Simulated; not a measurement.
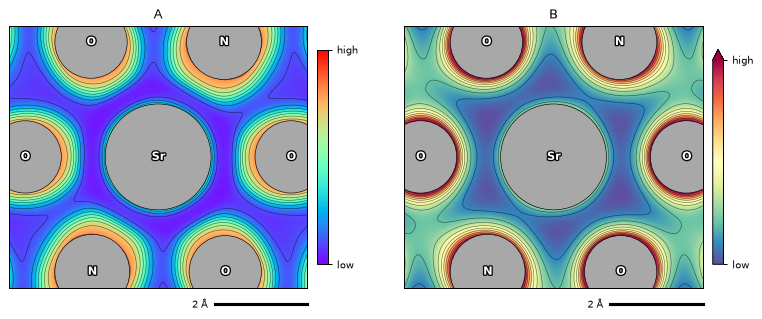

SrNbNO2: 2 fields on the (111) plane of the conventional cell, with unlabelled colour scales. Grey discs cover the atomic cores.

Space group P4/mmm; a cell that goes back to a database of computed crystals (as listed there, or changed since), not necessarily the ambient phase.

Computed with an electronic-structure code, DFT PBE, scalar-relativistic, plane waves, PAW.

Question: The panels show electron localisation function and valence pseudo-density in some order. Assign them.

Answer: Panel A: electron localisation function. Panel B: valence pseudo-density. From the grid: Sr–N (2.87 Å): ρ is about 0.14 e/Å³ halfway; the ELF is about 0.10 at the midpoint (no localised pair shows between them). Sr–O (2.88 Å): ρ at the midpoint is about 0.11 e/Å³; the ELF is about 0.05 at the midpoint; no shared electron pair shows on this line.

Cost: the PBE single point behind this (5 atoms in its input) took 39 s on 2 threads of Arm Neoverse V1, with a peak memory of 0.62 GiB. The host was shared, and the program was a development build.
